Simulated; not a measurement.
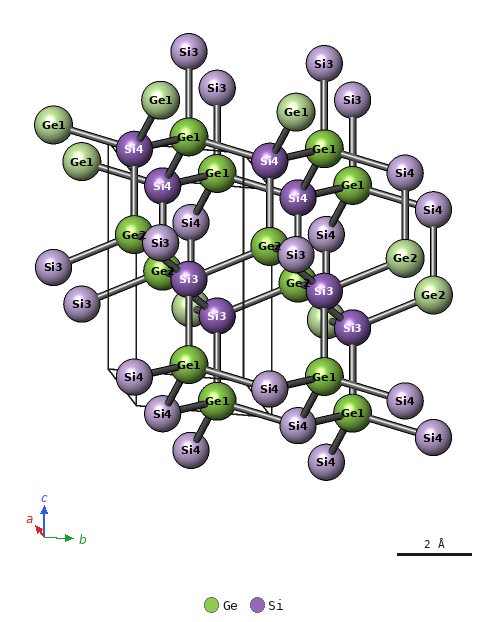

Figure 1. The structure of the first run (ball-and-stick view of the cell of the calculation, repeated 2 × 2 × 1, seen at an oblique angle; neighbours outside the cell are drawn fainter; atoms are numbered from 1 in the order of the input). An atom can appear more than once, as a periodic image.

## GeSi: a failed or faulty run and its cure

System: GeSi (4 atoms in the cell).
Method of the first run: DFT, PBEsol, plane waves, PAW.

The structure derives from a Materials Project entry. Text and figures count atoms from 1; the logs count them from 0 in places.

### Input file, the first run
```yaml
crystal:
  lattice:
    - [3.9044512986, 0.0, 0.0]
    - [-1.9522256493, 3.3813540124, 0.0]
    - [0.0, 0.0, 6.450783]
  atoms:
    - { symbol: Ge, position: [0.3333333333, 0.6666666667, 0.000392] }
    - { symbol: Ge, position: [0.6666666667, 0.3333333333, 0.500392] }
    - { symbol: Si, position: [0.3333333333, 0.6666666667, 0.374607] }
    - { symbol: Si, position: [0.6666666667, 0.3333333333, 0.874607] }
hamiltonian:
  xc: pbesol
  pseudopotentials: { kind: paw }
kpoints:
  mp_grid: { grid: [8, 8, 4] }
scf:
  occupations: { method: fermi_dirac, width: 0.05 }
  max_iter: "yes please"
output:
  forces: true
  stress: true
  eigenvalues: true
relax:
  f_tol: 0.01
  max_steps: 40
  cell: { stress_tol: 0.05 }
```

Launched with:
```bash
dft run input.yaml --threads 2 --pin off --max-ram 5632MiB --backend cpu --events-out ev --progress --plain --runs-dir out
```

Hardware: 2 threads of Arm Neoverse V2, 24 GiB of memory available, shared host.

### Output (the first run)
```
Error: YAML parse error: error: line 18 column 13: invalid u64
  --> <input>:18:13
   |
16 | scf:
17 |   occupations: { method: fermi_dirac, width: 0.05 }
18 |   max_iter: "yes please"
   |             ^ invalid u64
19 | output:
20 |   forces: true
   |
```

### Diagnose this run and give a change of the input that cures it.

A setting was made wrong on purpose: a value of the wrong type. The program refused the input: “YAML parse error: error: line 18 column 13: invalid u64 --> <input>:18:13 | 16 | scf: 17 | occupations: { method: fermi_dirac, width: 0.05 } 18 | max_iter: "yes please" | ^ invalid u64 19 | output: 20 | forces: true |”

A run of the same system that converges differs from this input as follows (lines with − go, lines with + come):
```diff
-  max_iter: "yes please"
```

### Output, shortened to warnings, some set-up lines, iterations and results (the second run)
```
Basis set: ecut = 420 eV, 1689 PW (Γ), exchange–correlation on 54×54×90 points (8 copies of the dense FFT grid, shifted against one another)
Symmetry: 12 space group operations
k-points: 30 of 256 (time reversal used)
Initial density: superposition of atomic densities (neutral atoms: chi_scale 0, normalization atom), corrected by the library's trained network
[...]
SCF iter   1: F=—  HF=-9749.864414 eV  |F-HF|=—  |Δ(HF+E_count)|=         —  Δρ=2.62e-3  dr2=6.97e-3  ethr=1.77e-3  ⟨swp⟩=5.9  Hψ=3144  notcnv=0
SCF iter   2: F=—  HF=-9749.861649 eV  |F-HF|=—  |Δ(HF+E_count)|=   2.76e-3  Δρ=1.60e-3  dr2=2.58e-3  ethr=1.94e-5  ⟨swp⟩=1.3  Hψ=943  notcnv=0
SCF iter   3: F=—  HF=-9749.861299 eV  |F-HF|=—  |Δ(HF+E_count)|=   3.51e-4  Δρ=6.43e-4  dr2=1.48e-4  ethr=7.16e-6  ⟨swp⟩=2.0  Hψ=1200  notcnv=0
SCF iter   4: F=—  HF=-9749.861125 eV  |F-HF|=—  |Δ(HF+E_count)|=   1.73e-4  Δρ=2.11e-4  dr2=3.60e-5  ethr=4.11e-7  ⟨swp⟩=2.1  Hψ=1056  notcnv=0
SCF iter   5: F=—  HF=-9749.861118 eV  |F-HF|=—  |Δ(HF+E_count)|=   7.18e-6  Δρ=5.50e-5  dr2=3.50e-6  ethr=1.00e-7  ⟨swp⟩=2.0  Hψ=1187  notcnv=0
[... 18 lines ...]
SCF iter   3: F=—  HF=-9749.861376 eV  |F-HF|=—  |Δ(HF+E_count)|=  4.58e-10  Δρ=7.58e-7  dr2=3.70e-10  ethr=1.54e-12  ⟨swp⟩=2.0  Hψ=1200  notcnv=0
SCF iter   4: F=—  HF=-9749.861376 eV  |F-HF|=—  |Δ(HF+E_count)|=  7.82e-11  Δρ=2.71e-7  dr2=6.92e-11  ethr=1.03e-12  ⟨swp⟩=2.0  Hψ=1184  notcnv=0
SCF iter   5: F=-9749.861376 eV  HF=-9749.861376 eV  |F-HF|=3.64e-12  |Δ(HF+E_count)|=  9.64e-11  Δρ=1.12e-7  dr2=9.60e-12  ethr=1.00e-12  ⟨swp⟩=4.1  Hψ=2121  notcnv=0
SCF 4 converged in 5 iterations: F = -9749.861376 eV  dr2 = 9.60e-12
relax step   4: F+E_penalty+E_count = -9749.86137642 eV  Δ(F+E_penalty+E_count) = +3.595e-5 eV  max|allowed force component| = 1.263e-3 eV/Å  Δτ_max = 0.0000 Å  P = +0.005 …
basis re-selected at this cell: Δ(F+E_penalty+E_count) = +3.595e-5 eV, ΔP = -0.001 GPa vs the last step (what re-selecting the basis moved, of the pressure what is left beyond the Pulay correction that the steps carried, after the strain that the cell walked since its last selection, with what the …
SCF converged after 5 iterations
Free energy (F): -9749.861376 eV
Harris-Foulkes:  -9749.861376 eV  (|F-HF|=3.64e-12)
Internal energy: -9749.860982 eV  (E = F + TS)
E sigma→0 (E₀):  -9749.861179 eV
Entropy (-TS):   -0.000395 eV (-0.099 meV/atom)
Fermi energy:    7.798045 eV
--- Per-component energies (eV) ---
  E_band       = -305.304637
  E_kinetic    = 303.826894
  E_local      = -5301.163728  (includes V_loc(G=0)·N_el)
  E_nonlocal   = 893.345360
  E_hartree    = 2327.875696
  E_xc         = -259.385238
  E_vxc        = -223.296572  (∫ρ·V_xc dr)
  E_paw        = -4957.165063  (= ΣΔE_a)
  E_vpaw       = -633.768603  (= ΣTr[D̂ρ^β])
  E_aug_tail   = 0.000621  (compensation charges beyond the density's cutoff)
  E_ewald      = -2759.094518
  E_core_change = 1.898994  (= ΣΔE_core)
  E_smearing   = -0.000395  (= −TS)
  E_closure    = 0.000000  (closes the sum)
  Σ components = -9749.861376   (vs F -9749.861376, Δ=0.00e0)
--- Forces (eV/Å), atoms counted from 1 ---
  atom   1  Ge    -0.00000000    -0.00000000    -0.00126328
  atom   2  Ge     0.00000000     0.00000000    -0.00126328
  atom   3  Si     0.00000000    -0.00000000     0.00126319
  atom   4  Si    -0.00000000     0.00000000     0.00126319
  max |Σ_I F_I| component: 1.86e-7 eV/Å
--- Stress (GPa, compression-positive) ---
        0.012214       0.000000       0.000000
        0.000000       0.012214       0.000000
        0.000000       0.000000      -0.008699
  P = ⅓ Tr σ = 0.0052 GPa (0.052 kbar)
--- Relaxed structure (3 steps of the walk, 3 accepted, 1 SCFs on fresh bases) ---
  F+E_penalty+E_count = -9749.86137642 eV   max|allowed force component| = 1.263e-3 eV/Å   (the final SCF, on the basis selected at the relaxed cell)
  cell:  # Å, volume = 84.8857 Å³
    - [3.9009083399998348, 0.0, 2.8485786643731994e-34]
    - [-1.9504541699999174, 3.3782857202744405, -1.917677629791707e-34]
    - [1.976650698182454e-33, 9.412622372297401e-35, 6.441285314749713]
  atoms:
    - { symbol: Ge, position: [0.33333333333333326, 0.6666666666666665, 0.00043971307962696284] }
[...]
```

### The two runs side by side

| quantity | the first run | the second run |
| --- | --- | --- |
| outcome | refused | converged |
| free energy per atom (eV) | – | −2437.4653 |
| gap on the mesh (eV) | – | 0.34 |
| pressure (GPa) | – | 0.01 |
| volume per atom (Å³) | – | 21.22 |
| largest force (eV/Å) | – | 0.001 |
| SCF iterations | – | 20 |
| irreducible k-points | – | 30 |
